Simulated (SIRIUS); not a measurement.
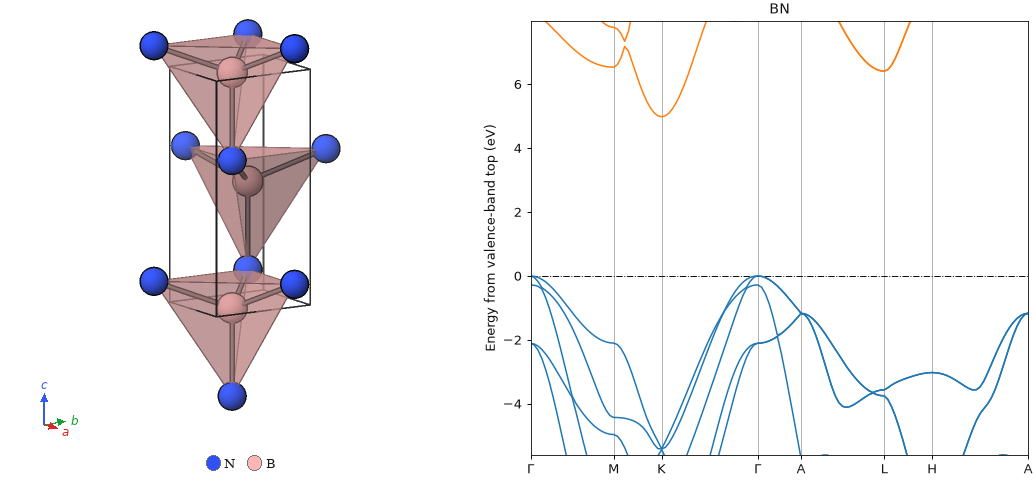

Describe the figure.

Band structure of wurtzite BN, space group P6_3mc, 4 atoms in the cell (a = 2.554 Å, c = 4.227 Å (hexagonal axes)), beside the structure. Method: PBEsol, all-electron FP-LAPW, no spin polarisation, no spin-orbit coupling, 12×12×6 k mesh, Fermi-Dirac smearing of 0.05 eV (SIRIUS 7.12.0). Energies are counted from the top of the valence band. The path runs straight from each named point to the next.

The material is gapped. The gap along this path is 4.98 eV and indirect, from the valence-band top at Γ to the conduction-band bottom at K; the smallest direct gap is 8.14 eV, between Γ and M. Two bands meet at the valence-band top at Γ: it is doubly degenerate (spin aside). The direct gaps are 9.97 eV at L, 10.39 eV at K and 8.63 eV at M.

LDA, GGA and most meta-GGA functionals understate gaps. The usual form of BN is layered hexagonal.

Time and hardware: a run of the PBEsol band structure behind this (4 atoms in its input) took 1.7 min (wall time) on one thread of Intel Xeon 6975P-C (Granite Rapids). The host was shared, so the time is rough.
